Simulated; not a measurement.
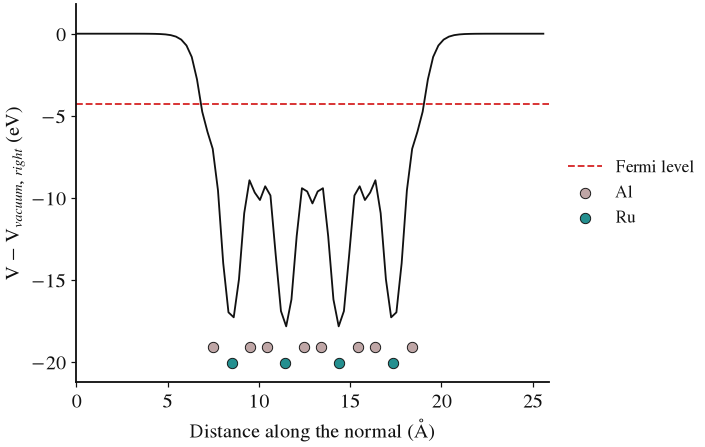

Plane-averaged electrostatic potential energy of an electron across the slab; circles at the bottom mark the heights of the atoms.

System: a (101) slab cut from Al2Ru (I4/mmm), unrelaxed, ended by Al planes, 12 atoms in the cell.

```yaml
crystal:
  lattice:
    - [3.14971, 0.00000, 0.00000]
    - [-1.57486, 4.52044, 0.00000]
    - [0.00000, 0.00000, 25.86858]
  atoms:
    - { symbol: Al, position: [0.42067, 0.84134, 0.28993] }
    - { symbol: Ru, position: [0.12137, 0.24275, 0.32880] }
    - { symbol: Al, position: [0.82208, 0.64415, 0.36768] }
    - { symbol: Al, position: [0.54204, 0.08409, 0.40406] }
    - { symbol: Ru, position: [0.24275, 0.48549, 0.44293] }
    - { symbol: Al, position: [0.94345, 0.88690, 0.48181] }
    - { symbol: Al, position: [0.66342, 0.32683, 0.51819] }
    - { symbol: Ru, position: [0.36412, 0.72824, 0.55707] }
    - { symbol: Al, position: [0.06482, 0.12964, 0.59594] }
    - { symbol: Al, position: [0.78479, 0.56958, 0.63232] }
    - { symbol: Ru, position: [0.48549, 0.97098, 0.67120] }
    - { symbol: Al, position: [0.18619, 0.37239, 0.71007] }
```

DFT PBE, scalar-relativistic, plane waves, PAW, no spin polarisation, 12×8×1 k mesh, 420 eV cutoff, Gaussian smearing of 0.1 eV.

### What is the work function?

The work function is 4.31 eV on the top face and 4.32 eV on the bottom face. The two vacuum levels nearly agree, so the slab has next to no dipole along its normal.

### How thick are slab and vacuum?

The outermost atoms are 10.9 Å apart, which leaves 15.0 Å of vacuum in a cell 25.9 Å high.

The atoms aren't at rest in this cell (largest force 0.7 eV/Å), so the relaxed material can differ.

Cost: the PBE single point behind this (12 atoms in its input) took 5.2 min of wall time on one thread of Intel Xeon at 2.5 GHz (Skylake/Cascade Lake), with a peak memory of 0.96 GiB. Launch command: `dft run input.yaml --threads 1 --pin off --max-ram 2560MiB --backend cpu --events-out ev --progress --plain --runs-dir out`. The host was shared, and the program was a development build.
